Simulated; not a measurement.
**Dielectric-response calculation, with input and output: La2O3**

La2O3 (P6/mmm, 5 atoms in the cell), computed with DFT PBEsol, scalar-relativistic, plane waves, PAW, no spin polarisation.

The structure derives from an entry of the Crystallography Open Database. It belongs to a series of runs on one base structure; here: independent-particle optical spectrum. Figures and captions count atoms from 1; the log counts them from 0 in places.

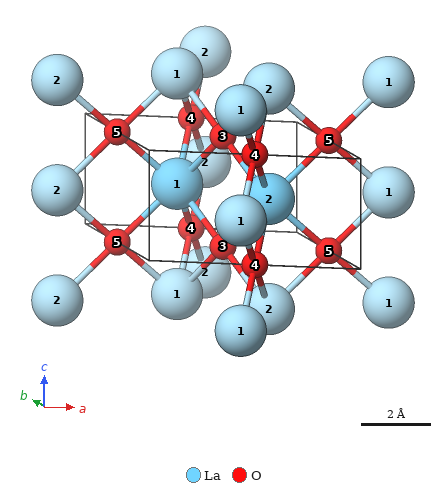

The input geometry (ball-and-stick view of the cell of the calculation, seen slightly off an axis; neighbours outside the cell are drawn fainter; atoms are numbered from 1 in the order of the input).

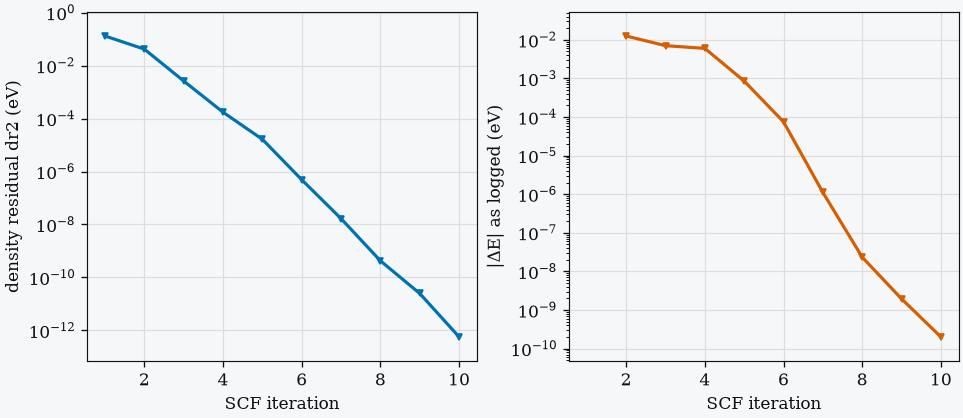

Convergence of the self-consistent field: density residual dr2 and size of the energy change against the SCF iteration. The residual falls at every step.

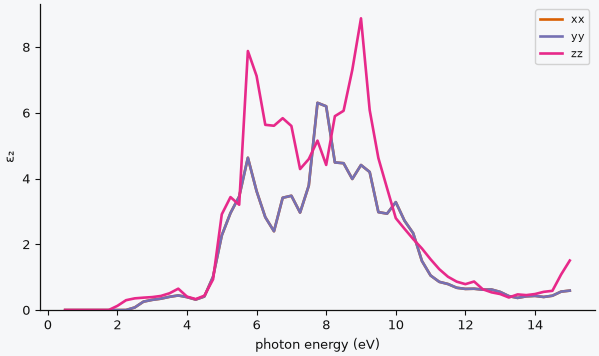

Imaginary part of the dielectric function from interband transitions of independent particles. Its largest value, about 5.9 on average over the axes, is at 7.8 eV.

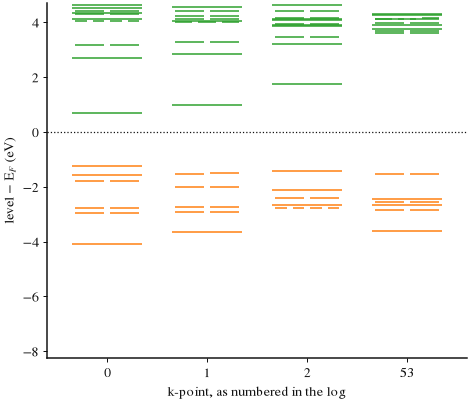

Kohn–Sham levels near the Fermi level (dotted) at the few k-points that the log prints; levels within 0.02 eV of each other stand side by side. Among these points the highest filled and lowest empty levels are 1.94 eV apart; the gap on the full mesh, 1.39 eV, has an edge at a point that isn't printed.

These pictures come from the run below.

### The input
```yaml
crystal:
  lattice:
    - [6.3018652629, 0.0, 0.0]
    - [-3.1509326314, 5.4575754089, 0.0]
    - [0.0, 0.0, 3.2522307029]
  atoms:
    - { symbol: La, position: [0.3333333333, 0.6666666667, 0.4999527914] }
    - { symbol: La, position: [0.6666666667, 0.3333333333, 0.5000472086] }
    - { symbol: O, position: [0.5, 0.5, 0.0] }
    - { symbol: O, position: [0.5, 0.0, 0.0] }
    - { symbol: O, position: [0.0, 0.5, 0.0] }
basis:
  ecutwfc: 420
  ecutrho_ratio: 4
kpoints:
  mp_grid: { grid: [6, 6, 10] }
hamiltonian:
  xc: pbesol
scf:
  occupations: { method: gaussian, width: 0.05 }
  n_extra_bands: 36
output:
  forces: true
  stress: true
  eigenvalues: true
  optics: { de: 0.05 }
  efg: {}
```

Launched with:
```bash
dft run input.yaml --threads 4 --pin off --max-ram 8192MiB --backend cpu --events-out ev --progress --plain --runs-dir out
```

### Log
```
scf.n_extra_bands = 36 over 20 filled bands (N_el = 40.0): the run solves 56 bands
La: output.efg is read without spin–orbit coupling, which moves field gradients at and beside such atoms by some per cent and up to a factor of two; PAW files take it under magnetization.noncollinear and magnetization.spin_orbit
Engine: dft, x86_64-unknown-linux-gnu
Pseudopotentials: kind: paw
Pseudopotential: La, paw, valence charge 11, recommended cutoff 420 eV (normal), La.paw
Pseudopotential: O, paw, valence charge 6, recommended cutoff 420 eV (normal), O.paw
Functional definition: PBEsol
  exchange = pbesol_x
  correlation = pbesol_c
Crystal: 5 atoms, lattice volume = 111.854 Å³
Basis set: ecut = 420 eV, 2183 PW (Γ), exchange–correlation on 90×90×48 points (8 copies of the dense FFT grid, shifted against one another)
Bands: 56, of which v1, the nominal top of the filled ones, is band 20 counted from 1 (19 counted from 0)
Symmetry: 12 space group operations
Space group: P-3m1 (ITA 164), of the structure as read, at distance tolerance 4.8e-5 Å
k-points: 54 of 360
Non-local potential: La, projectors of the file, l = 0: 3, l = 1: 2, l = 2: 2, l = 3: 3
Non-local potential: O, projectors of the file, l = 0: 2, l = 1: 2, l = 2: 1
PAW form: soft (Blöchl's): semilocal exchange-correlation on the pseudo side does not see the compensation charge
PAW frozen core: La, regenerated for the run's functional, and the local potential with it (the file was generated under x = pbe(κ = 0.804, μ = 0.2195149727645171), c = pbe(β = 0.06672455060314922))
PAW frozen core: O, regenerated for the run's functional, and the local potential with it (the file was generated under x = pbe(κ = 0.804, μ = 0.2195149727645171), c = pbe(β = 0.06672455060314922))
PAW one-centre angular grid: La, 590 points (default); XC on 64 Gauss nodes
PAW one-centre angular grid: O, 110 points (default); XC on 64 Gauss nodes
Initial density: superposition of atomic densities (neutral atoms: chi_scale 0, normalization atom), corrected by the library's trained network
Initial wavefunctions: pseudopotential atomic-orbital guess
Functional: x = pbesol(κ = 0.804, μ = 0.12345679012345678), c = pbesol(β = 0.046)
SCF iter   1: F=—  HF=-14013.492634 eV  |F-HF|=—  |Δ(HF+E_count)|=         —  Δρ=1.16e-2  dr2=1.31e-1  ethr=1.77e-3  ⟨swp⟩=5.2  Hψ=12355  notcnv=0  defer=560
preconditioner: auto → Resta (q_TF=auto, 2.299 Å⁻¹)  ε∞=2.6  [insulator: Δε(μ)=1.203 eV  Ē_g=16.416 eV  σ=0.050 eV  W_gap=1.00  n_scr=26 (ndim 8)  ℏωp=21.1 eV  f_vac=0.253  D(μ)=0.00/eV (n_scr^D=0)  ε∞_Penn≈2.6]
SCF iter   2: F=—  HF=-14013.480030 eV  |F-HF|=—  |Δ(HF+E_count)|=   1.26e-2  Δρ=6.41e-3  dr2=4.17e-2  ethr=3.28e-4  ⟨swp⟩=2.4  Hψ=4475  notcnv=0  defer=1601
SCF iter   3: F=—  HF=-14013.472963 eV  |F-HF|=—  |Δ(HF+E_count)|=   7.07e-3  Δρ=1.42e-3  dr2=2.61e-3  ethr=1.04e-4  ⟨swp⟩=2.0  Hψ=2252  notcnv=0  defer=1601
SCF iter   4: F=—  HF=-14013.478971 eV  |F-HF|=—  |Δ(HF+E_count)|=   6.01e-3  Δρ=3.18e-4  dr2=1.73e-4  ethr=6.52e-6  ⟨swp⟩=2.3  Hψ=2541  notcnv=0  defer=1601
SCF iter   5: F=—  HF=-14013.479825 eV  |F-HF|=—  |Δ(HF+E_count)|=   8.55e-4  Δρ=7.83e-5  dr2=1.64e-5  ethr=4.33e-7  ⟨swp⟩=2.6  Hψ=2600  notcnv=0  defer=1601
SCF iter   6: F=—  HF=-14013.479900 eV  |F-HF|=—  |Δ(HF+E_count)|=   7.48e-5  Δρ=1.52e-5  dr2=4.88e-7  ethr=4.10e-8  ⟨swp⟩=2.4  Hψ=2243  notcnv=0  defer=1601
SCF iter   7: F=—  HF=-14013.479901 eV  |F-HF|=—  |Δ(HF+E_count)|=   1.11e-6  Δρ=3.16e-6  dr2=1.66e-8  ethr=1.22e-9  ⟨swp⟩=2.3  Hψ=3837  notcnv=0  defer=1547
SCF iter   8: F=—  HF=-14013.479901 eV  |F-HF|=—  |Δ(HF+E_count)|=   2.33e-8  Δρ=5.39e-7  dr2=4.24e-10  ethr=4.16e-11  ⟨swp⟩=2.4  Hψ=2404  notcnv=0  defer=1547
SCF iter   9: F=—  HF=-14013.479901 eV  |F-HF|=—  |Δ(HF+E_count)|=   1.94e-9  Δρ=1.47e-7  dr2=2.48e-11  ethr=1.06e-12  ⟨swp⟩=2.1  Hψ=2359  notcnv=0  defer=1547
SCF iter  10: F=-14013.479901 eV  HF=-14013.479901 eV  |F-HF|=3.64e-12  |Δ(HF+E_count)|=  2.00e-10  Δρ=2.05e-8  dr2=5.67e-13  ethr=1.00e-12  ⟨swp⟩=13.8  Hψ=20835  notcnv=0
SCF 1 converged in 10 iterations: F = -14013.479901 eV  dr2 = 5.67e-13
  greatest PAW one-centre occupation: 0.973 electrons in one spin orbital (limit 2), on the La atom at site 1 (counted from 0), in its partial waves of l = 0
Optics k sum: 0 of 54 k-points
Optics k sum: 3 of 54 k-points
Optics k sum: 6 of 54 k-points
Optics k sum: 9 of 54 k-points
Optics k sum: 11 of 54 k-points
Optics k sum: 14 of 54 k-points
Optics k sum: 17 of 54 k-points
Optics k sum: 19 of 54 k-points
Optics k sum: 22 of 54 k-points
Optics k sum: 25 of 54 k-points
Optics k sum: 27 of 54 k-points
Optics k sum: 30 of 54 k-points
Optics k sum: 33 of 54 k-points
Optics k sum: 36 of 54 k-points
Optics k sum: 38 of 54 k-points
Optics k sum: 41 of 54 k-points
Optics k sum: 44 of 54 k-points
Optics k sum: 46 of 54 k-points
Optics k sum: 49 of 54 k-points
Optics k sum: 52 of 54 k-points
Optics k sum: 54 of 54 k-points
Optics k sum: 0 of 54 k-points
Optics k sum: 3 of 54 k-points
Optics k sum: 6 of 54 k-points
Optics k sum: 9 of 54 k-points
Optics k sum: 11 of 54 k-points
Optics k sum: 14 of 54 k-points
Optics k sum: 17 of 54 k-points
Optics k sum: 19 of 54 k-points
Optics k sum: 22 of 54 k-points
Optics k sum: 25 of 54 k-points
Optics k sum: 27 of 54 k-points
Optics k sum: 30 of 54 k-points
Optics k sum: 33 of 54 k-points
Optics k sum: 36 of 54 k-points
Optics k sum: 38 of 54 k-points
Optics k sum: 41 of 54 k-points
Optics k sum: 44 of 54 k-points
Optics k sum: 46 of 54 k-points
Optics k sum: 49 of 54 k-points
Optics k sum: 52 of 54 k-points
Optics k sum: 54 of 54 k-points
SCF converged after 10 iterations
Free energy (F): -14013.479901 eV
Harris-Foulkes:  -14013.479901 eV  (|F-HF|=3.64e-12)
Internal energy: -14013.479901 eV  (E = F + TS)
E sigma→0 (E₀):  -14013.479901 eV
Fermi energy:    6.774435 eV
--- Per-component energies (eV) ---
  E_band       = -174.017120
  E_kinetic    = 911.176349
  E_local      = -2787.140178  (includes V_loc(G=0)·N_el)
  E_nonlocal   = 340.826707
  E_hartree    = 1088.744403
  E_xc         = -497.806221
  E_vxc        = -578.130342  (∫ρ·V_xc dr)
  E_paw        = -11115.337291  (= ΣΔE_a)
  E_vpaw       = -238.245666  (= ΣTr[D̂ρ^β])
  E_aug_tail   = 0.007211  (compensation charges beyond the density's cutoff)
  E_ewald      = -1954.395763
  E_core_change = 0.444883  (= ΣΔE_core)
  E_smearing   = -0.000000  (= −TS)
  E_closure    = -0.000000  (closes the sum)
  Σ components = -14013.479901   (vs F -14013.479901, Δ=0.00e0)
--- Forces (eV/Å), atoms counted from 1 ---
  atom   1  La    -0.00000000    -0.00000000     0.00040994
  atom   2  La     0.00000000     0.00000000    -0.00040994
  atom   3  O      0.00000000    -0.00000000     0.00000000
  atom   4  O     -0.00000000     0.00000000     0.00000000
  atom   5  O      0.00000000    -0.00000000     0.00000000
  max |Σ_I F_I| component: 1.16e-18 eV/Å
--- Stress (GPa, compression-positive) ---
        0.026409       0.000000       0.000000
        0.000000       0.026409      -0.000000
        0.000000      -0.000000      -0.006834
  P = ⅓ Tr σ = 0.0153 GPa (0.153 kbar)
--- PAW observables at the nuclei: V_zz in 10²¹ V/m², potentials from the cell's mean, atoms counted from 1 ---
  atom   1  La V_zz =   -18.859316   η = 0.0000   by run symmetry: allowed
            electrostatic potential = -9873.235625 V   contact ρ = none
  atom   2  La V_zz =   -18.859316   η = 0.0000   by run symmetry: allowed
            electrostatic potential = -9873.235625 V   contact ρ = none
  atom   3  O  V_zz =    -0.417784   η = 0.7163   by run symmetry: allowed
            electrostatic potential = -623.493588 V   contact ρ = none
  atom   4  O  V_zz =    -0.417784   η = 0.7163   by run symmetry: allowed
            electrostatic potential = -623.493588 V   contact ρ = none
  atom   5  O  V_zz =    -0.417784   η = 0.7163   by run symmetry: allowed
            electrostatic potential = -623.493588 V   contact ρ = none
--- Band table (eV; the first three rows and the last of 54) ---
  k-point 0: bands = ["-24.4711", "-24.2478", "-11.5003", "-11.5003", "-9.7788", "-8.0053", "-8.0053", "-7.1955", "-6.8311", "-6.0992", "-6.0992", "2.6939", "3.8025", "3.8025", "3.9929", "3.9929", "4.9823", "4.9823", "5.2196", "5.5273", "7.4687", "9.4721", "9.9567", "9.9567", "10.8117", "10.8204", "10.8204", "10.8264", "10.8830", "11.0641", "11.0641", "11.1096", "11.1942", "11.1942", "11.2785", "11.3880", "11.9498", "11.9498", "12.2214", "12.4026", "12.4026", "13.8257", "13.8257", "16.4552", "16.4973", "16.4973", "16.7935", "16.7935", "18.1264", "18.1264", "19.4316", "22.5399", "22.8995", "23.4619", "24.2527", "24.2527"]
  k-point 1: bands = ["-24.4364", "-24.2181", "-11.4120", "-11.4120", "-10.1046", "-7.9610", "-7.9610", "-7.1489", "-6.9833", "-6.2709", "-6.2709", "3.1130", "3.8530", "3.8530", "4.0361", "4.0361", "4.7565", "4.7565", "5.2556", "5.2584", "7.7719", "9.6241", "10.0418", "10.0418", "10.7754", "10.7858", "10.7858", "10.8316", "10.8852", "10.9037", "11.0200", "11.0200", "11.1819", "11.1819", "11.3378", "11.5385", "12.1352", "12.1352", "12.3032", "12.3032", "12.6427", "14.1024", "14.1024", "15.7099", "15.7099", "16.7122", "17.3173", "17.3173", "18.0997", "18.0997", "19.4789", "21.2313", "22.3547", "24.1066", "24.1254", "24.1254"]
  k-point 2: bands = ["-24.3434", "-24.1389", "-11.1540", "-11.1540", "-10.8022", "-7.8856", "-7.8412", "-7.8412", "-6.7405", "-6.7405", "-6.5699", "3.9896", "3.9896", "3.9996", "3.9996", "4.0964", "4.3740", "4.3740", "4.6413", "5.3531", "8.5141", "9.9649", "10.2239", "10.2239", "10.6303", "10.6762", "10.7059", "10.7059", "10.8443", "10.8908", "10.9400", "10.9400", "11.1687", "11.1687", "11.4140", "12.0304", "12.0304", "12.1183", "12.6205", "12.6205", "13.5687", "14.6119", "14.6119", "14.7312", "14.7312", "17.3860", "17.8923", "17.8923", "18.1041", "18.1041", "19.3113", "19.6485", "21.9107", "23.1564", "23.1564", "24.6386"]
  k-point 53: bands = ["-24.0028", "-24.0028", "-11.5573", "-11.5573", "-10.0163", "-8.4604", "-7.9617", "-7.9617", "-7.4127", "-7.2639", "-7.2639", "3.1478", "3.9169", "3.9169", "4.1025", "4.2183", "4.2183", "4.3136", "5.2513", "5.2513", "10.3877", "10.3877", "10.4683", "10.4683", "10.5411", "10.6580", "10.7421", "10.7421", "10.8855", "10.8855", "10.9119", "10.9119", "10.9182", "11.0508", "11.0817", "12.3885", "12.3885", "13.2071", "13.7420", "13.7420", "13.9255", "14.0641", "14.0641", "15.2098", "15.6587", "15.8592", "17.7273", "17.7273", "19.4281", "19.4281", "21.3463", "21.3463", "21.9115", "21.9115", "22.0612", "24.3573"]
```

### Results in brief

```json
{"quantity": "outcome", "value": "converged"}
{"quantity": "space group (tolerance 0.01 Å)", "value": "P6/mmm (191)"}
{"quantity": "electrons treated", "value": "40"}
{"quantity": "free energy", "value": "−14013.4799 eV"}
{"quantity": "Fermi energy", "value": "6.774 eV"}
{"quantity": "gap on the k-point mesh", "value": "1.39 eV"}
{"quantity": "pressure", "value": "0.02 GPa"}
{"quantity": "largest force (length of the vector)", "value": "under 0.001 eV/Å"}
{"quantity": "hardware", "value": "4 threads of Intel Xeon @ 2.50GHz (Skylake/Cascade Lake), 64 GiB of memory available, shared host"}
{"quantity": "wall time", "value": "61 s (CPU time 3.9 min)"}
{"quantity": "peak memory", "value": "1.6 GiB"}
```

### Notes

Warnings of the run: the field gradients leave out spin–orbit coupling.
